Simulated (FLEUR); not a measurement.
# BaFeO3 (Pm-3m) in FLEUR: band structure with PBEsol

Aim: the band structure of BaFeO3 with PBEsol.

Program: FLEUR MaX-R8.1 (later development tree). These are calculated values, not measurements. Logs are shortened: lines on timing, memory, paths and dates and some standing lists are left out, and cuts for length are marked.

### Step 1. Starting point

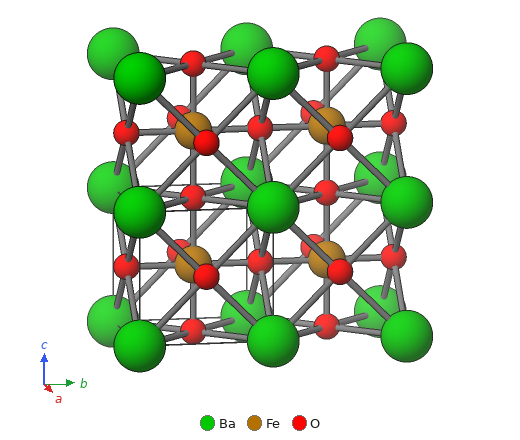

The structure, seen slightly off an axis (barium green, iron orange, oxygen red).

### Step 2. Band structure, PBEsol, collinear spin, ferromagnetic start

Contents of inp.xml:

```xml
<?xml version="1.0" encoding="UTF-8" standalone="no"?>
<fleurInput fleurInputVersion="0.39">
   <comment>
      BaFeO3                                                                                              
   </comment>
   <calculationSetup>
      <cutoffs Kmax="4.92" Gmax="15.3" GmaxXC="15.3" numbands="0"/>
      <scfLoop itmax="60" minDistance="0.00001" maxIterBroyd="15" imix="Anderson" alpha="0.05" precondParam="0.0" spinf="2.0" sdNocoIR="T"/>
      <coreElectrons ctail="T" frcor="F" kcrel="0" coretail_lmax="0"/>
      <xcFunctional name="PBEs" relativisticCorrections="F"/>
      <magnetism jspins="2"/>
      <soc l_soc="F" theta="0.0" phi="0.0" spav="F"/>
      <expertModes spex="0" secvar="F"/>
      <geometryOptimization l_f="F" forcealpha="1.0" forcemix="BFGS" epsdisp="0.00001" epsforce="0.00001"/>
      <ldaU l_linMix="F" mixParam="0.05" spinf="1.0"/>
   </calculationSetup>
   <cell>
      <bzIntegration valenceElectrons="54.0" mode="hist" fermiSmearingEnergy="0.00183747">
         <kPointListSelection listName="default-1"/>
         <!-- k-points included here -->
         <xi:include xmlns:xi="http://www.w3.org/2001/XInclude" href="kpts.xml"> </xi:include>
      </bzIntegration>
      <!-- symmetry operations included here -->
      <xi:include xmlns:xi="http://www.w3.org/2001/XInclude" href="sym.xml"> </xi:include>
      <bulkLattice scale="1.0">
[... 52 lines left out ...]
      </species>
   </atomSpecies>
   <atomGroups>
      <atomGroup species="Barium (Ba)">
         <relPos label="                   1">.0000000000 .0000000000 .0000000000</relPos>
         <force calculate="T" relaxXYZ="TTT"/>
      </atomGroup>
      <atomGroup species="Iron (Fe) 3.001">
         <relPos label="                   2">1.000/2.000 1.000/2.000 1.000/2.000</relPos>
         <force calculate="T" relaxXYZ="TTT"/>
      </atomGroup>
      <atomGroup species="Oxygen (O)">
         <relPos label="                   3">1.000/2.000 .0000000000 1.000/2.000</relPos>
         <relPos label="                   4">.0000000000 1.000/2.000 1.000/2.000</relPos>
         <relPos label="                   5">1.000/2.000 1.000/2.000 .0000000000</relPos>
         <force calculate="T" relaxXYZ="TTT"/>
      </atomGroup>
   </atomGroups>
   <output dos="F" band="F" slice="F">
      <checks vchk="F" cdinf="F"/>
      <bandDOS minEnergy="-.5*Htr" maxEnergy="0.5*Htr" sigma="0.015" storeEVData="T"/>
      <vacuumDOS vacdos="F" integ="F" star="F" nstars="0" locx1="0.0" locy1="0.0" locx2="0.0" locy2="0.0" nstm="0" tworkf="0.0"/>
      <unfoldingBand unfoldBand="F" supercellX="1" supercellY="1" supercellZ="1"/>
      <plotting iplot="0" polar="F">
         <plot TwoD="T" vec1="  1.0  0.0  0.0" vec2="  0.0  1.0  0.0" vec3="  0.0  0.0  1.0" zero="  0.0  0.0  0.0" file="plot"/>
      </plotting>
      <chargeDensitySlicing numkpt="0" minEigenval="0.0" maxEigenval="0.0" nnne="0" pallst="F"/>
      <specialOutput eonly="F"/>
      <moessbauerParams electricFieldGradient="T" isomerShift="T" coreHyperfine="T" valenceHyperfine="T"/>
      <magneticCircularDichroism mcd="F" energyLo="-10.0" energyUp="0.0"/>
   </output>
  <!-- We include the file relax.xml here to enable relaxations (see documentation) -->
  <xi:include xmlns:xi="http://www.w3.org/2001/XInclude" href="relax.xml"> <xi:fallback/> </xi:include>
</fleurInput>
```

Contents of crystal.txt:

```
BaFeO3
&input cartesian=F /
4.0200000000  0.0000000000  0.0000000000
0.0000000000  4.0200000000  0.0000000000
0.0000000000  0.0000000000  4.0200000000
1.8897261246
1.0 1.0 1.0

5
56 0.0000000000  0.0000000000  0.0000000000
26 0.5000000000  0.5000000000  0.5000000000 : 3.001
8 0.5000000000  0.0000000000  0.5000000000
8 0.0000000000  0.5000000000  0.5000000000
8 0.5000000000  0.5000000000  0.0000000000

&kpt div1=7 div2=7 div3=7 gamma=T /
```

Contents of inp.xml (bands):

```
<?xml version="1.0" encoding="UTF-8" standalone="no"?>
<fleurInput fleurInputVersion="0.39">
   <comment>
      BaFeO3                                                                                              
   </comment>
   <calculationSetup>
      <cutoffs Kmax="4.92" Gmax="15.3" GmaxXC="15.3" numbands="0"/>
      <scfLoop itmax="60" minDistance="0.00001" maxIterBroyd="15" imix="Anderson" alpha="0.05" precondParam="0.0" spinf="2.0" sdNocoIR="T"/>
      <coreElectrons ctail="T" frcor="F" kcrel="0" coretail_lmax="0"/>
      <xcFunctional name="PBEs" relativisticCorrections="F"/>
      <magnetism jspins="2"/>
      <soc l_soc="F" theta="0.0" phi="0.0" spav="F"/>
      <expertModes spex="0" secvar="F"/>
      <geometryOptimization l_f="F" forcealpha="1.0" forcemix="BFGS" epsdisp="0.00001" epsforce="0.00001"/>
      <ldaU l_linMix="F" mixParam="0.05" spinf="1.0"/>
   </calculationSetup>
   <cell>
      <bzIntegration valenceElectrons="54.0" mode="hist" fermiSmearingEnergy="0.00183747">
         <kPointListSelection listName="path-1"/>
         <!-- k-points included here -->
         <xi:include xmlns:xi="http://www.w3.org/2001/XInclude" href="kpts.xml"> </xi:include>
      </bzIntegration>
      <!-- symmetry operations included here -->
      <xi:include xmlns:xi="http://www.w3.org/2001/XInclude" href="sym.xml"> </xi:include>
      <bulkLattice scale="1.0">
         <bravaisMatrix>
[... 53 lines left out ...]
   <atomGroups>
      <atomGroup species="Barium (Ba)">
         <relPos label="                   1">.0000000000 .0000000000 .0000000000</relPos>
         <force calculate="T" relaxXYZ="TTT"/>
      </atomGroup>
      <atomGroup species="Iron (Fe) 3.001">
         <relPos label="                   2">1.000/2.000 1.000/2.000 1.000/2.000</relPos>
         <force calculate="T" relaxXYZ="TTT"/>
      </atomGroup>
      <atomGroup species="Oxygen (O)">
         <relPos label="                   3">1.000/2.000 .0000000000 1.000/2.000</relPos>
         <relPos label="                   4">.0000000000 1.000/2.000 1.000/2.000</relPos>
         <relPos label="                   5">1.000/2.000 1.000/2.000 .0000000000</relPos>
         <force calculate="T" relaxXYZ="TTT"/>
      </atomGroup>
   </atomGroups>
   <output dos="F" band="T" slice="F">
      <checks vchk="F" cdinf="F"/>
      <bandDOS minEnergy="-.5*Htr" maxEnergy="0.5*Htr" sigma="0.015" storeEVData="T"/>
      <vacuumDOS vacdos="F" integ="F" star="F" nstars="0" locx1="0.0" locy1="0.0" locx2="0.0" locy2="0.0" nstm="0" tworkf="0.0"/>
      <unfoldingBand unfoldBand="F" supercellX="1" supercellY="1" supercellZ="1"/>
      <plotting iplot="0" polar="F">
         <plot TwoD="T" vec1="  1.0  0.0  0.0" vec2="  0.0  1.0  0.0" vec3="  0.0  0.0  1.0" zero="  0.0  0.0  0.0" file="plot"/>
      </plotting>
      <chargeDensitySlicing numkpt="0" minEigenval="0.0" maxEigenval="0.0" nnne="0" pallst="F"/>
      <specialOutput eonly="F"/>
      <moessbauerParams electricFieldGradient="T" isomerShift="T" coreHyperfine="T" valenceHyperfine="T"/>
      <magneticCircularDichroism mcd="F" energyLo="-10.0" energyUp="0.0"/>
   </output>
  <!-- We include the file relax.xml here to enable relaxations (see documentation) -->
  <xi:include xmlns:xi="http://www.w3.org/2001/XInclude" href="relax.xml"> <xi:fallback/> </xi:include>
</fleurInput>
```

Potentials or basis: all-electron, FLAPW.

Launch:

```
> inpgen -f crystal.txt -profile fastHighL
> # inp.xml edited to the form shown
> fleur_MPI
> fleur_MPI   # second run, on inp.xml (bands)
```

What it wrote:

```text
Welcome to FLEUR        (www.flapw.de)
      MaX-Release 8.1          (www.max-centre.eu)

 ========== k-point set info ==========
 Selected k-point list: default-1
 k-point list type: mesh
 7 x 7 x 7
 Number of k points: 20

 ------------Calculation Setup---------------------------
 Number of MPI-tasks      :            1
 Number of PE/node        :            1
 Number of OMP-threads    :            1
 Most efficient MPI parallelization for:
           1           2           4           5          10          20
 Additional eigenvalue parallelization possible
 Number of basis functions:         1106
 Approximate size of matrices (H+S) per k-point:         0.018 GB
 --------------------------------------------------------
 Iteration:     1   Distance:      31.43753130 me/bohr^3
 Iteration:     2   Distance:      23.79882712 me/bohr^3
 Iteration:     3   Distance:      22.82694065 me/bohr^3
 Iteration:     4   Distance:      11.27120373 me/bohr^3
 Iteration:     5   Distance:       7.17939135 me/bohr^3
 Iteration:     6   Distance:       9.53480364 me/bohr^3
 Iteration:     7   Distance:       1.74835465 me/bohr^3
 Iteration:     8   Distance:       1.79729385 me/bohr^3
 Iteration:     9   Distance:       2.16613158 me/bohr^3
 Iteration:    10   Distance:       1.11796961 me/bohr^3
[... 5 lines left out ...]
 Iteration:    16   Distance:       0.00822763 me/bohr^3
 Iteration:    17   Distance:       0.00321920 me/bohr^3
 Iteration:    18   Distance:       0.00133855 me/bohr^3
 Iteration:    19   Distance:       0.00087617 me/bohr^3
 Iteration:    20   Distance:       0.00145153 me/bohr^3
 Iteration:    21   Distance:       0.00029425 me/bohr^3
 Iteration:    22   Distance:       0.00006423 me/bohr^3
 Iteration:    23   Distance:       0.00002124 me/bohr^3
 Iteration:    24   Distance:       0.00002097 me/bohr^3
 Iteration:    25   Distance:       0.00000622 me/bohr^3

 ********************************************************************
 Run finished successfully
 Stop message:
   all done
 ********************************************************************
```

Run time: 17 min. Hardware: 1 thread of AMD EPYC, shared host; peak memory 0.13 GiB.

What came out:

| Item | Value |
| --- | --- |
| Free energy | -262127.2650 eV |
| Band gap along the path | none (metal or under the smearing width) |
| Net moment | 3.86 μB per cell |
| Site moments | Ba +0.02; Fe +3.13; O +0.17 μB |
| Valence electrons inside the program's atomic spheres | Ba 17.46; Fe 13.76; O 4.82 (radii Ba 2.66, Fe 1.99, O 1.52 bohr) |

Levels at the corners of the path, in eV from the Fermi level:
Spin up:
| point | band 26 | band 27 | band 28 | band 29 | band 30 | band 31 | band 32 | band 33 |
| --- | --- | --- | --- | --- | --- | --- | --- | --- |
| Γ | -1.68 | -1.68 | -0.77 | -0.77 | -0.77 | 4.78 | 4.78 | 5.99 |
| X | -1.46 | -1.46 | -0.81 | -0.81 | -0.06 | 6.68 | 7.24 | 8.06 |
| M | -1.44 | -1.22 | -1.22 | -0.69 | 2.03 | 7.47 | 7.80 | 9.37 |
| Γ | -1.68 | -1.68 | -0.77 | -0.77 | -0.77 | 4.78 | 4.78 | 5.99 |
| R | -0.65 | -0.65 | -0.65 | 2.03 | 2.03 | 6.26 | 6.26 | 6.26 |
| X | -1.46 | -1.46 | -0.81 | -0.81 | -0.06 | 6.68 | 7.24 | 8.06 |
| M | -1.44 | -1.22 | -1.22 | -0.69 | 2.03 | 7.47 | 7.80 | 9.37 |
| R | -0.65 | -0.65 | -0.65 | 2.03 | 2.03 | 6.26 | 6.26 | 6.26 |
Spin down:
```csv
point,band 23,band 24,band 25,band 26,band 27,band 28
Γ,-0.44,-0.44,-0.44,-0.27,-0.27,-0.27
X,-2.03,-1.15,-1.15,-0.23,0.58,1.14
M,-1.08,-1.08,-0.26,1.06,1.06,1.20
Γ,-0.44,-0.44,-0.44,-0.27,-0.27,-0.27
R,-0.21,-0.21,-0.21,1.51,1.51,1.51
X,-2.03,-1.15,-1.15,-0.23,0.58,1.14
M,-1.08,-1.08,-0.26,1.06,1.06,1.20
R,-0.21,-0.21,-0.21,1.51,1.51,1.51
```

Core levels (eV from the Fermi level):
```csv
atom,levels
1 Ba,"1s1/2 -37203.6, 2s1/2 -5870.9, 2p1/2 -5530.3, 2p3/2 -5148.8, 3s1/2 -1231.9, 3p1/2 -1088.9, 3p3/2 -1015.2, 4s1/2 -234.2, 3d3/2 -764.2, 3d5/2 -748.4, 4p1/2 -182.2, 4p3/2 -166.8"
2 Fe,"1s1/2 -6984.7, 2s1/2 -814.0, 2p1/2 -701.3, 2p3/2 -688.9"
3 O,1s1/2 -503.2
4 O,1s1/2 -503.2
5 O,1s1/2 -503.2
```

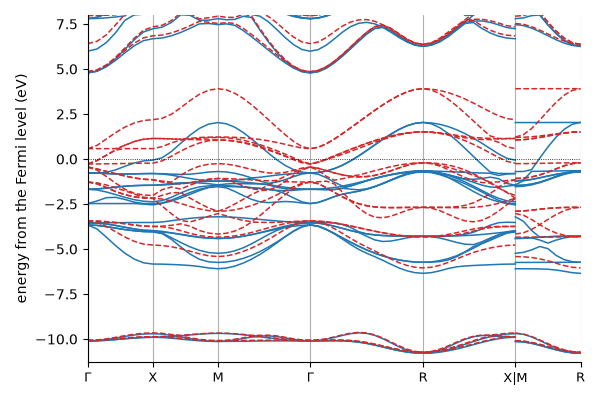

Bands along the path; spin up solid blue, spin down dashed red. Deeper bands lie below the picture.

Caveat: spin-orbit coupling is left out, which moves the levels of the heavy elements; a cell with one magnetic atom can't hold antiferromagnetic order, which such compounds often take; semilocal functionals often make such compounds metallic where correlation or magnetic order opens a gap, which also shifts bond lengths.
